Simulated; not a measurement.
## PbTe: geometry relaxation

PbTe (Fm-3m, 2 atoms in the cell), computed with DFT PBE, scalar-relativistic, plane waves, PAW, no spin polarisation.

The structure derives from a Materials Project entry.

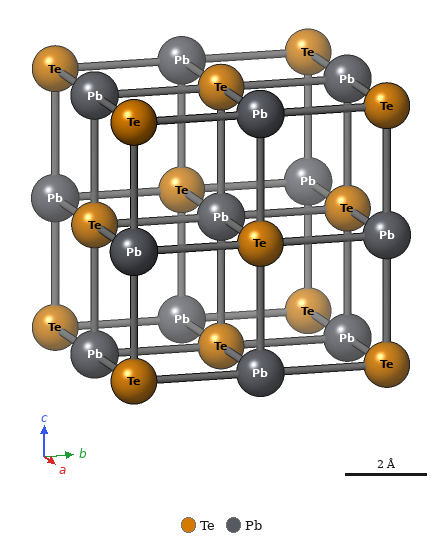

Fig. 1: The input geometry (ball-and-stick view of the cell 4 times as large as that of the calculation, set on its symmetry axes, seen slightly off an axis). Near neighbours in the crystal (not all of them lie inside the picture): Te has 6 Pb at 3.27 Å; Pb has 6 Te at 3.27 Å.

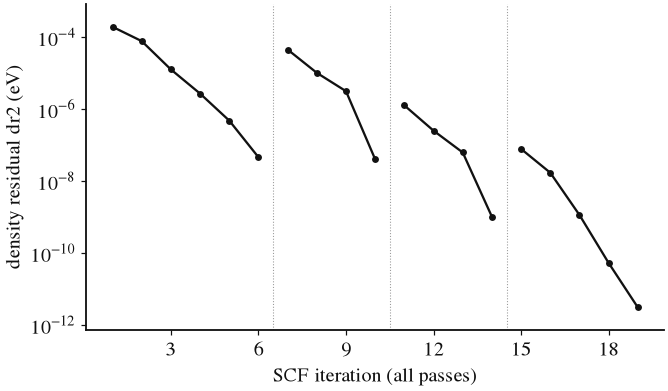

Fig. 2: Convergence of the self-consistent field: density residual dr2 against the SCF iteration. The dotted lines part the SCF passes of the relaxation: geometry steps, rejected trials and re-solves on a re-selected basis. The passes take 6, 4, 4 and 5 iterations.

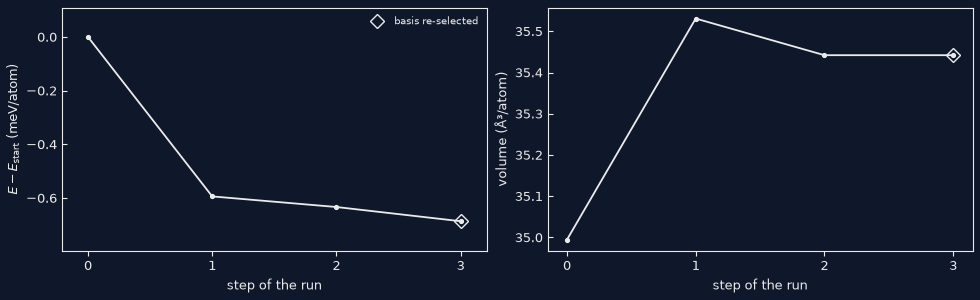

Fig. 3: Progress of the relaxation, step by step (the first geometry is step 0 here and step 1 in the log). The atoms keep their places relative to the cell (all moves are under 0.005 Å). The volume changes by +1.3 %, with a = b = c 6.542 → 6.570 Å (+0.4 %). Distances before and after: Te1–Pb2 3.271 → 3.285 Å. The space group stays Fm-3m (No. 225). The energy falls by 0.6 meV per atom in 2 geometry steps. All forces vanish by symmetry, so only the cell relaxes. Pressure: 0.50 GPa at the start and 0.00 GPa at the end. A last SCF at the same geometry on a re-selected plane-wave basis shifts the energy by −0.1 meV per atom. (Atoms are counted from 1 in the order of the input.)

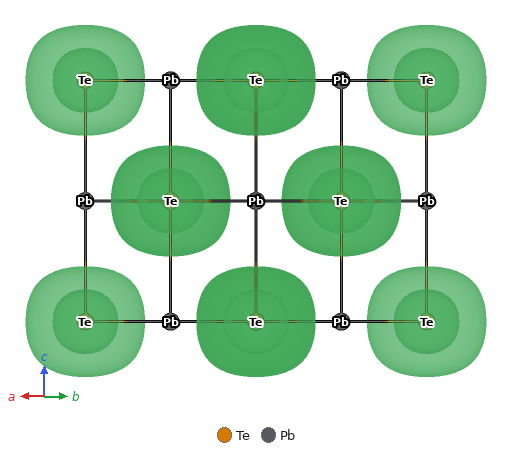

Fig. 4: Isosurface of the electron localisation function at 0.5 (green), seen along [110]. Only the valence region is drawn (cores and ρ < 0.01 e/Å³ removed). Sticks mark near contacts. The outline is the cell set on symmetry axes. Along the contacts the grid gives the following. Te–Pb (3.28 Å): the ELF peaks at about 0.65 in the valence shell of Te, 1.3 Å from its nucleus, and drops to about 0.25 between the two atoms. The plotted fields are those of the smooth pseudo-waves, so they aren't physical inside the PAW spheres.

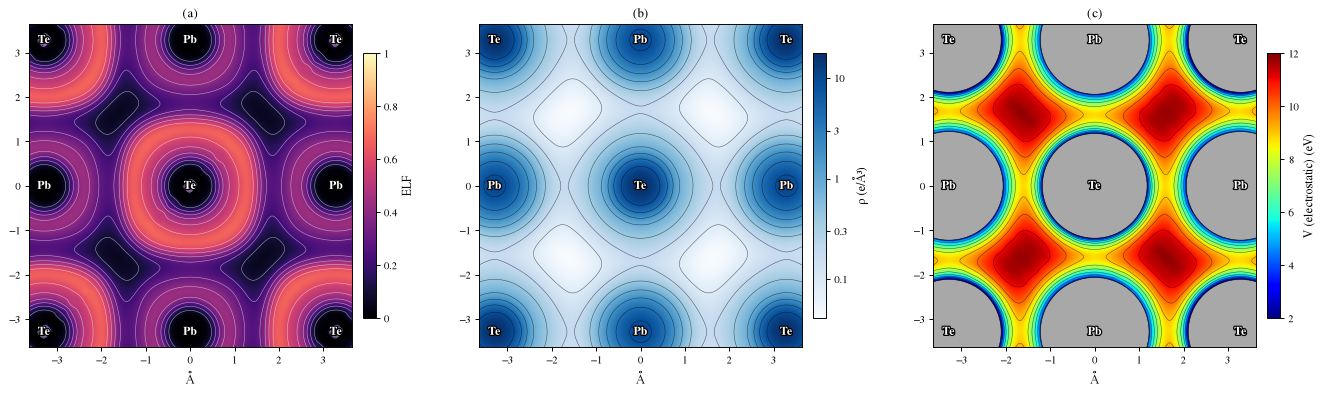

Fig. 5: (a) electron localisation function; (b) valence charge density (pseudo); (c) electrostatic potential energy of an electron on the (001) plane of the conventional cell. Grey discs, where drawn, cover atomic cores. Atoms in the plane: Te and Pb. Te–Pb (3.28 Å): the density is about 0.18 e/Å³ at the midpoint; the ELF peaks at about 0.65 in the valence shell of Te, 1.3 Å from its nucleus, and drops to about 0.25 between the two atoms. Away from the nuclei the density in this plane falls to 0.04 e/Å³ at its lowest. Outside the cores the potential energy rises away from the atoms and is highest about 2.3 Å from the nearest atoms; outside the discs it spans about 9 eV, and its zero is arbitrary.

The input that produced these results follows, with the program's output.

Input file
```yaml
crystal:
  lattice:
    - [0.0, 3.2708968051, 3.2708968051]
    - [3.2708968051, 0.0, 3.2708968051]
    - [3.2708968051, 3.2708968051, 0.0]
  atoms:
    - { symbol: Te, position: [0.0, 0.0, 0.0] }
    - { symbol: Pb, position: [0.5, 0.5, 0.5] }
basis:
  ecutwfc: 420
kpoints:
  mp_grid: { grid: [6, 6, 6] }
hamiltonian:
  xc: pbe
scf:
  occupations: { method: gaussian, width: 0.02 }
output:
  forces: true
  stress: true
  eigenvalues: true
  write_density: true
  write_potential: true
  elf: true
  volumetric_format: npy
relax:
  adjacent_minimum: "off"
  f_tol: 0.005
  max_steps: 80
  cell: { stress_tol: 0.05 }
```

Command:
```bash
dft run input.yaml --threads 8 --pin off --max-ram 16384MiB --backend cpu --events-out ev --progress --plain --runs-dir out
```

What the program printed
```
Engine: dft, aarch64-unknown-linux-gnu
Pseudopotentials: kind: paw
Pseudopotential: Te, paw, valence charge 16, recommended cutoff 420 eV (normal), Te.paw
Pseudopotential: Pb, paw, valence charge 14, recommended cutoff 420 eV (normal), Pb.paw
Functional definition: PBE
  parameter kappa = 0.804
  parameter beta = 0.06672455060314922
  exchange = pbe_x(kappa = kappa, mu = beta*pi^2/3)
  correlation = pbe_c(beta = beta)
Crystal: 2 atoms, lattice volume = 69.989 Å³
Basis set: ecut = 420 eV, 1363 PW (Γ), exchange–correlation on 64×64×64 points (8 copies of the dense FFT grid, shifted against one another)
Bands: 19, of which v1, the nominal top of the filled ones, is band 15 counted from 1 (14 counted from 0)
Symmetry: 48 space group operations
Space group: Fm-3m (ITA 225), of the structure as read, at distance tolerance 4.1e-5 Å
k-points: 16 of 216
Non-local potential: Te, projectors of the file, l = 0: 2, l = 1: 2, l = 2: 2, l = 3: 2
Non-local potential: Pb, projectors of the file, l = 0: 2, l = 1: 2, l = 2: 2, l = 3: 2
PAW form: soft (Blöchl's): semilocal exchange-correlation on the pseudo side does not see the compensation charge
PAW one-centre angular grid: Te, 590 points (default); XC on 64 Gauss nodes
PAW one-centre angular grid: Pb, 590 points (default); XC on 64 Gauss nodes
Initial density: superposition of atomic densities (neutral atoms: chi_scale 0, normalization atom), corrected by the library's trained network
Initial wavefunctions: pseudopotential atomic-orbital guess
Functional: x = pbe(κ = 0.804, μ = 0.2195149727645171), c = pbe(β = 0.06672455060314922)
SCF iter   1: F=—  HF=-18887.187386 eV  |F-HF|=—  |Δ(HF+E_count)|=         —  Δρ=4.98e-4  dr2=1.96e-4  ethr=1.77e-3  ⟨swp⟩=6.9  Hψ=1594  notcnv=0
preconditioner: auto → none  [insulator: Δε(μ)=0.802 eV  Ē_g=14.627 eV  σ=0.020 eV  W_gap=1.00  n_scr=14 (ndim 8)  ℏωp=19.8 eV  f_vac=0.017  D(μ)=0.00/eV (n_scr^D=0)  ε∞_Penn≈2.8]
SCF iter   2: F=—  HF=-18887.185616 eV  |F-HF|=—  |Δ(HF+E_count)|=   1.77e-3  Δρ=3.50e-4  dr2=7.85e-5  ethr=6.53e-7  ⟨swp⟩=3.2  Hψ=857  notcnv=0
SCF iter   3: F=—  HF=-18887.185616 eV  |F-HF|=—  |Δ(HF+E_count)|=   3.95e-7  Δρ=1.64e-4  dr2=1.28e-5  ethr=2.62e-7  ⟨swp⟩=2.0  Hψ=437  notcnv=0
SCF iter   4: F=—  HF=-18887.185643 eV  |F-HF|=—  |Δ(HF+E_count)|=   2.72e-5  Δρ=5.91e-5  dr2=2.73e-6  ethr=4.26e-8  ⟨swp⟩=2.0  Hψ=544  notcnv=0
SCF iter   5: F=—  HF=-18887.185641 eV  |F-HF|=—  |Δ(HF+E_count)|=   1.49e-6  Δρ=2.39e-5  dr2=4.84e-7  ethr=9.09e-9  ⟨swp⟩=2.0  Hψ=544  notcnv=0
SCF iter   6: F=-18887.185641 eV  HF=-18887.185641 eV  |F-HF|=5.67e-8  |Δ(HF+E_count)|=   2.44e-8  Δρ=7.58e-6  dr2=4.65e-8  ethr=3.33e-10  ⟨swp⟩=7.8  Hψ=2173  notcnv=0
SCF 1 converged in 6 iterations: F = -18887.185641 eV  dr2 = 4.65e-8
  greatest PAW one-centre occupation: 0.998 electrons in one spin orbital (limit 2), on the Te atom at site 0 (counted from 0), in its partial waves of l = 2
relax step   1: F+E_penalty+E_count = -18887.18564121 eV  Δ(F+E_penalty+E_count) = +0.000e0 eV  max|allowed force component| = 6.794e-29 eV/Å  Δτ_max = 0.0000 Å  P = +0.504 GPa  Ω = 69.989 Å³  (6 SCF iters, dr2 threshold 1.00e-7 eV, accepted)
Crystal: 2 atoms, lattice volume = 71.062 Å³
Basis set: ecut = 420 eV, 1411 PW (Γ), exchange–correlation on 64×64×64 points (8 copies of the dense FFT grid, shifted against one another)
Initial density: handed on by an earlier stage of this run
Initial wavefunctions: those handed on with the density
iter 1 solved again at ethr=2.83e-7 eV; its pass at ethr=3.10e-3 eV (dr2=8.49e-5 eV) is discarded
SCF iter   1: F=—  HF=-18887.186821 eV  |F-HF|=—  |Δ(HF+E_count)|=         —  Δρ=2.15e-4  dr2=4.57e-5  ethr=2.83e-7  ⟨swp⟩=3.1  Hψ=2073  notcnv=0
preconditioner: auto → none  [insulator: Δε(μ)=0.834 eV  Ē_g=14.581 eV  σ=0.020 eV  W_gap=1.00  n_scr=14 (ndim 8)  ℏωp=19.7 eV  f_vac=0.021  D(μ)=0.00/eV (n_scr^D=0)  ε∞_Penn≈2.8]
SCF iter   2: F=—  HF=-18887.186825 eV  |F-HF|=—  |Δ(HF+E_count)|=   4.21e-6  Δρ=1.03e-4  dr2=1.03e-5  ethr=1.52e-7  ⟨swp⟩=1.8  Hψ=321  notcnv=0
SCF iter   3: F=—  HF=-18887.186830 eV  |F-HF|=—  |Δ(HF+E_count)|=   4.34e-6  Δρ=4.63e-5  dr2=3.18e-6  ethr=3.44e-8  ⟨swp⟩=3.0  Hψ=544  notcnv=0
SCF iter   4: F=-18887.186829 eV  HF=-18887.186829 eV  |F-HF|=2.01e-8  |Δ(HF+E_count)|=   7.43e-7  Δρ=9.45e-6  dr2=4.06e-8  ethr=6.67e-10  ⟨swp⟩=8.6  Hψ=2416  notcnv=0
SCF 2 converged in 4 iterations: F = -18887.186829 eV  dr2 = 4.06e-8
relax step   2: F+E_penalty+E_count = -18887.18682904 eV  Δ(F+E_penalty+E_count) = -1.188e-3 eV  max|allowed force component| = 3.872e-29 eV/Å  Δτ_max = 0.0000 Å  P = -0.099 GPa  Ω = 71.062 Å³  energy of the carried Pulay correction = -1.423e-4 eV  (4 SCF iters, dr2 threshold 2.00e-7 eV, accepted)
Crystal: 2 atoms, lattice volume = 70.884 Å³
iter 1 solved again at ethr=3.22e-8 eV; its pass at ethr=3.10e-3 eV (dr2=9.65e-6 eV) is discarded
SCF iter   1: F=—  HF=-18887.186907 eV  |F-HF|=—  |Δ(HF+E_count)|=         —  Δρ=3.57e-5  dr2=1.28e-6  ethr=3.22e-8  ⟨swp⟩=3.0  Hψ=1959  notcnv=0
preconditioner: auto → none  [insulator: Δε(μ)=0.828 eV  Ē_g=14.589 eV  σ=0.020 eV  W_gap=1.00  n_scr=14 (ndim 8)  ℏωp=19.7 eV  f_vac=0.019  D(μ)=0.00/eV (n_scr^D=0)  ε∞_Penn≈2.8]
SCF iter   2: F=—  HF=-18887.186908 eV  |F-HF|=—  |Δ(HF+E_count)|=   5.44e-7  Δρ=1.66e-5  dr2=2.54e-7  ethr=4.27e-9  ⟨swp⟩=1.9  Hψ=331  notcnv=0
SCF iter   3: F=—  HF=-18887.186908 eV  |F-HF|=—  |Δ(HF+E_count)|=   3.24e-8  Δρ=6.45e-6  dr2=6.29e-8  ethr=8.48e-10  ⟨swp⟩=2.8  Hψ=522  notcnv=0
SCF iter   4: F=-18887.186908 eV  HF=-18887.186908 eV  |F-HF|=3.53e-10  |Δ(HF+E_count)|=   1.49e-8  Δρ=1.39e-6  dr2=1.03e-9  ethr=8.09e-11  ⟨swp⟩=9.6  Hψ=1988  notcnv=0
SCF 3 converged in 4 iterations: F = -18887.186908 eV  dr2 = 1.03e-9
relax step   3: F+E_penalty+E_count = -18887.18690802 eV  Δ(F+E_penalty+E_count) = -7.898e-5 eV  max|allowed force component| = 7.964e-29 eV/Å  Δτ_max = 0.0000 Å  P = -0.002 GPa  Ω = 70.884 Å³  energy of the carried Pulay correction = -1.190e-4 eV  (4 SCF iters, dr2 threshold 2.43e-8 eV, accepted)
Initial wavefunctions: pseudopotential atomic-orbital guess (no wavefunctions were taken with the density)
iter 1 solved again at ethr=2.02e-7 eV; its pass at ethr=3.10e-3 eV (dr2=6.07e-5 eV) is discarded
SCF iter   1: F=—  HF=-18887.186957 eV  |F-HF|=—  |Δ(HF+E_count)|=         —  Δρ=6.20e-5  dr2=7.88e-8  ethr=2.02e-7  ⟨swp⟩=3.7  Hψ=2444  notcnv=0
SCF iter   2: F=—  HF=-18887.187000 eV  |F-HF|=—  |Δ(HF+E_count)|=   4.28e-5  Δρ=3.09e-5  dr2=1.72e-8  ethr=2.63e-10  ⟨swp⟩=2.9  Hψ=579  notcnv=0
SCF iter   3: F=—  HF=-18887.187014 eV  |F-HF|=—  |Δ(HF+E_count)|=   1.38e-5  Δρ=6.21e-6  dr2=1.15e-9  ethr=5.73e-11  ⟨swp⟩=2.4  Hψ=416  notcnv=0
SCF iter   4: F=—  HF=-18887.187014 eV  |F-HF|=—  |Δ(HF+E_count)|=   5.67e-7  Δρ=4.09e-7  dr2=5.32e-11  ethr=3.83e-12  ⟨swp⟩=2.0  Hψ=457  notcnv=0
SCF iter   5: F=-18887.187014 eV  HF=-18887.187014 eV  |F-HF|=3.64e-12  |Δ(HF+E_count)|=   2.08e-9  Δρ=5.08e-8  dr2=3.10e-12  ethr=1.00e-12  ⟨swp⟩=7.4  Hψ=1577  notcnv=0
SCF 4 converged in 5 iterations: F = -18887.187014 eV  dr2 = 3.10e-12
relax step   4: F+E_penalty+E_count = -18887.18701407 eV  Δ(F+E_penalty+E_count) = -1.061e-4 eV  max|allowed force component| = 3.859e-29 eV/Å  Δτ_max = 0.0000 Å  P = -0.002 GPa  Ω = 70.884 Å³  stress off target by 1.79e-3 GPa  SCF on the basis re-selected at this cell (its energy is not comparable with the rows above)  (5 SCF iters)
basis re-selected at this cell: Δ(F+E_penalty+E_count) = -1.061e-4 eV, ΔP = +0.000 GPa vs the last step (what re-selecting the basis moved, of the pressure what is left beyond the Pulay correction that the steps carried, after the strain that the cell walked since its last selection, with what the two solves' SCF thresholds leave and, on support functions, any second-order correction that the steps lacked; it is no measure of the basis error at this ecutwfc). This SCF's stress stands 1.79e-3 GPa from its target on what of the cell is left free (relax.cell.stress_tol is 5.00e-2 GPa) and its largest allowed force component is 3.86e-29 eV/Å (relax.f_tol is 5.00e-3 eV/Å): within both
SCF converged after 5 iterations
Free energy (F): -18887.187014 eV
Harris-Foulkes:  -18887.187014 eV  (|F-HF|=3.64e-12)
Internal energy: -18887.187014 eV  (E = F + TS)
E sigma→0 (E₀):  -18887.187014 eV
Fermi energy:    8.339721 eV
--- Per-component energies (eV) ---
  E_band       = -335.024109
  E_kinetic    = 467.027680
  E_local      = -2459.355534  (includes V_loc(G=0)·N_el)
  E_nonlocal   = 39.733003
  E_hartree    = 1283.003440
  E_xc         = -344.955812
  E_vxc        = -236.278805  (∫ρ·V_xc dr)
  E_paw        = -15066.428635  (= ΣΔE_a)
  E_vpaw       = -712.157152  (= ΣTr[D̂ρ^β])
  E_aug_tail   = -0.000160  (compensation charges beyond the density's cutoff)
  E_ewald      = -2806.210997
  E_smearing   = -0.000000  (= −TS)
  E_closure    = -0.000000  (closes the sum)
  Σ components = -18887.187014   (vs F -18887.187014, Δ=0.00e0)
--- Forces (eV/Å), atoms counted from 1 ---
  atom   1  Te    -0.00000000     0.00000000    -0.00000000
  atom   2  Pb     0.00000000    -0.00000000     0.00000000
  max |Σ_I F_I| component: 7.43e-29 eV/Å
--- Stress (GPa, compression-positive) ---
       -0.001793      -0.000000      -0.000000
        0.000000      -0.001793       0.000000
       -0.000000      -0.000000      -0.001793
  P = ⅓ Tr σ = -0.0018 GPa (-0.018 kbar)
--- Band table (eV; the first three rows and the last of 16) ---
  k-point 0: bands = ["-28.0480", "-28.0480", "-28.0437", "-28.0437", "-28.0437", "-8.7272", "-8.7272", "-8.7222", "-8.7222", "-8.7222", "-3.6926", "2.2188", "6.7648", "6.7648", "6.7648", "11.9483", "11.9483", "11.9483", "13.8581"]
  k-point 1: bands = ["-28.0480", "-28.0480", "-28.0436", "-28.0436", "-28.0436", "-8.7300", "-8.7300", "-8.7215", "-8.7189", "-8.7189", "-3.4731", "1.5981", "6.8320", "6.8320", "7.0793", "10.8262", "11.0814", "11.0814", "13.7150"]
  k-point 2: bands = ["-28.0479", "-28.0479", "-28.0435", "-28.0434", "-28.0434", "-8.7365", "-8.7365", "-8.7205", "-8.7117", "-8.7117", "-2.8805", "0.3636", "7.0311", "7.0311", "7.5852", "9.4391", "9.8652", "9.8652", "14.5917"]
  k-point 15: bands = ["-28.0481", "-28.0478", "-28.0436", "-28.0432", "-28.0430", "-8.7652", "-8.7254", "-8.7231", "-8.7088", "-8.7013", "-2.0844", "0.2655", "4.1277", "4.8993", "6.8222", "10.7027", "12.3748", "13.7524", "13.8076"]
--- Relaxed structure (3 steps of the walk, 3 accepted, 1 SCFs on fresh bases) ---
  F+E_penalty+E_count = -18887.18701407 eV   max|allowed force component| = 3.859e-29 eV/Å   (the final SCF, on the basis selected at the relaxed cell)
  cell:  # Å, volume = 70.8840 Å³
    - [3.8215290246716913e-35, 3.2847785970968784, 3.2847785970968784]
    - [3.2847785970968784, -3.057223219737354e-34, 3.2847785970968784]
    - [3.2847785970968784, 3.2847785970968784, -1.1464587074015075e-34]
  atoms:
    - { symbol: Te, position: [-1.3800185624132647e-36, 1.76335705200489e-36, 4.216723385374556e-36] }
    - { symbol: Pb, position: [0.5, 0.5, 0.5] }
```

Trajectory as extended XYZ (Å, eV, eV/Å), 4 frames, from step=1 to step=4
```
2
Lattice="0.0000 3.2709 3.2709 3.2709 0.0000 3.2709 3.2709 3.2709 0.0000" Properties=species:S:1:pos:R:3:forces:R:3 step=1 energy=-18887.18564 pressure_GPa=0.50
Te    0.0000    0.0000    0.0000    0.0000   0.0000   0.0000
Pb    3.2709    3.2709    3.2709    0.0000   0.0000   0.0000
2
Lattice="0.0000 3.2875 3.2875 3.2875 0.0000 3.2875 3.2875 3.2875 0.0000" Properties=species:S:1:pos:R:3:forces:R:3 step=2 energy=-18887.18683 pressure_GPa=-0.10
Te    0.0000    0.0000    0.0000    0.0000   0.0000   0.0000
Pb    3.2875    3.2875    3.2875    0.0000   0.0000   0.0000
2
Lattice="0.0000 3.2848 3.2848 3.2848 0.0000 3.2848 3.2848 3.2848 0.0000" Properties=species:S:1:pos:R:3:forces:R:3 step=3 energy=-18887.18691 pressure_GPa=-0.00
Te    0.0000    0.0000    0.0000    0.0000   0.0000   0.0000
Pb    3.2848    3.2848    3.2848    0.0000   0.0000   0.0000
2
Lattice="0.0000 3.2848 3.2848 3.2848 0.0000 3.2848 3.2848 3.2848 0.0000" Properties=species:S:1:pos:R:3:forces:R:3 step=4 energy=-18887.18701 pressure_GPa=-0.00
Te    0.0000    0.0000    0.0000    0.0000   0.0000   0.0000
Pb    3.2848    3.2848    3.2848    0.0000   0.0000   0.0000
```

Key numbers

| quantity | value |
| --- | --- |
| outcome | converged |
| space group (tolerance 0.01 Å) | Fm-3m (225) |
| electrons treated | 30 |
| free energy | −18887.1870 eV |
| Fermi energy | 8.340 eV |
| gap on the k-point mesh | 0.83 eV |
| pressure | 0.00 GPa |
| final volume | 70.88 Å³ |
| largest force (length of the vector) at the end | under 0.001 eV/Å |
| final cell | a = 4.645 Å, b = 4.645 Å, c = 4.645 Å, α = 60.00°, β = 60.00°, γ = 60.00° |
| hardware | 8 threads of Arm Neoverse V1, 24 GiB of memory available, shared host |
| wall time | 1.5 s (CPU time 8.4 s) |
| peak memory | 0.41 GiB |

Notes

Spin–orbit coupling is left out, which matters for Pb.
